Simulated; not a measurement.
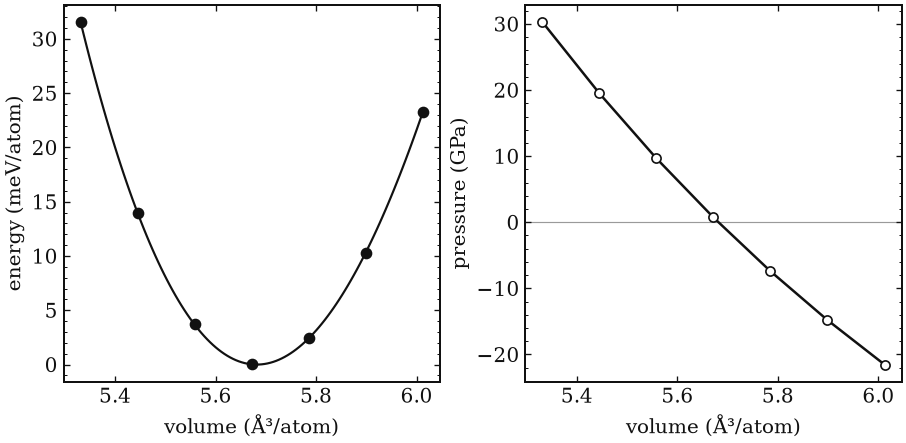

Plotted: energy and pressure against volume for C, space group Fd-3m (No. 227).

Cell as given: a = 2.522 Å, b = 2.522 Å, c = 2.522 Å, α = 60.00°, β = 60.00°, γ = 60.00°; 2 atoms.

How it was computed, with an electronic-structure code: plane-wave DFT, no spin polarisation; energies at scaled volumes of the given cell, shape and fractions fixed, counted from the fit's minimum, third-order Birch-Murnaghan fit. Level: BLYP with D3(BJ).

k mesh 13×13×13; occupations Fermi–Dirac; smearing width 0.05 eV; potentials built-in PAW; wave cutoff 420 eV; density cutoff 1680 eV.

The numbers behind the figure:

| volume (Å³/atom) | energy (meV/atom) | pressure (GPa) |
| --- | --- | --- |
| 5.3315 | 31.53 | 30.29 |
| 5.4450 | 13.94 | 19.49 |
| 5.5584 | 3.69 | 9.66 |
| 5.6718 | 0.01 | 0.73 |
| 5.7853 | 2.42 | −7.41 |
| 5.8987 | 10.32 | −14.80 |
| 6.0122 | 23.24 | −21.53 |

Caveats: the functional was run on potentials made for another functional.

The BLYP+D3(BJ) equation of state behind this (2 atoms in its input) took 3 s of wall time on 2 threads of Intel Xeon at 2.6 GHz (Ice Lake). The host was shared, so the time is rough. The program was a development build.
